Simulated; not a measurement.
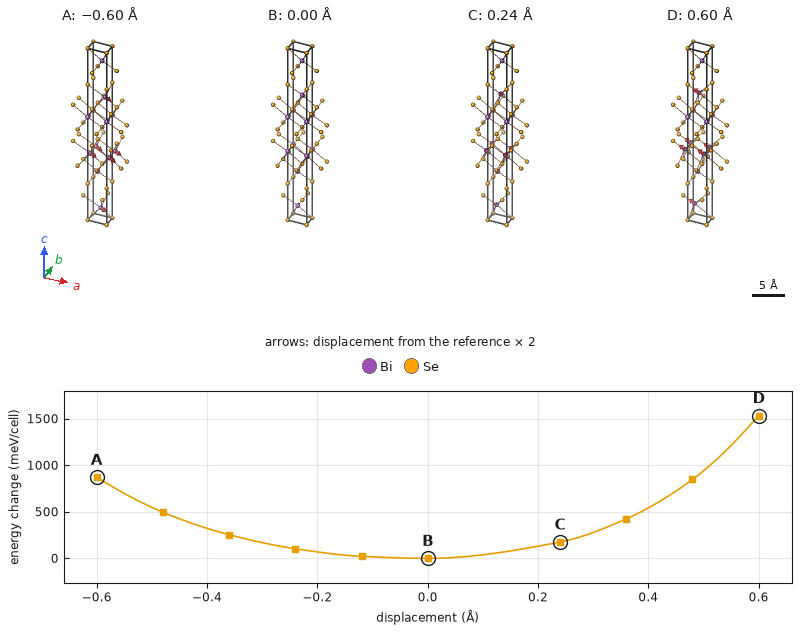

Energy scan for solid Bi₂Se₃ (R-3m), in which a Bi atom (one in each cell of 5 atoms) is moved towards the nearest copy of atom 5 (Se) at 2.851 Å, all else fixed. The lettered frames are marked on the plot. Style: ball-and-stick. Shown: the conventional cell (3 times the calculation's cell), slightly off an axis. Red arrows: displacements from the reference. Lengths and directions refer to the drawn axes.

All numbers below come from DFT PBEsol, scalar-relativistic, plane waves, PAW. Settings: plane-wave cutoff 420 eV; k-point mesh 12 × 12 × 12; occupations gaussian; smearing width 0.03 eV; no spin polarisation. Energies (free energies at the smearing named) are counted from the cell as listed in its source, which wasn't relaxed.

Question: What does the scan show?

Answer: The lowest computed point lies at the displacement 0.00 Å (0 meV/cell). The end points stand at 871 meV/cell (−0.60 Å) and 1534 meV/cell (0.60 Å). A fit over the points gives a curvature at zero of about 4.8 eV/Å². The well is lopsided: at ±0.60 Å the energy is 1.8 times higher on the positive side. At the highest point the shortest interatomic distance is 2.25 Å, against 2.85 Å in the reference. The distortion takes the space group from R-3m to Cm.

Limits of the set-up: without a dispersion correction the spacing of layers or molecules that only dispersion holds together is unreliable.

Time and hardware: 10 of the runs behind this (PBEsol single point; inputs of 5 atoms) took 37 s to 2.3 min of wall time each (median 2.1 min), on 2 threads of Intel Xeon Platinum 8488C (Sapphire Rapids). Launch command: `dft run input.yaml --threads 2 --pin off --max-ram 5120MiB --backend cpu --events-out ev --progress --plain --runs-dir out`. The hosts were shared, so the times are rough. The program was a development build.
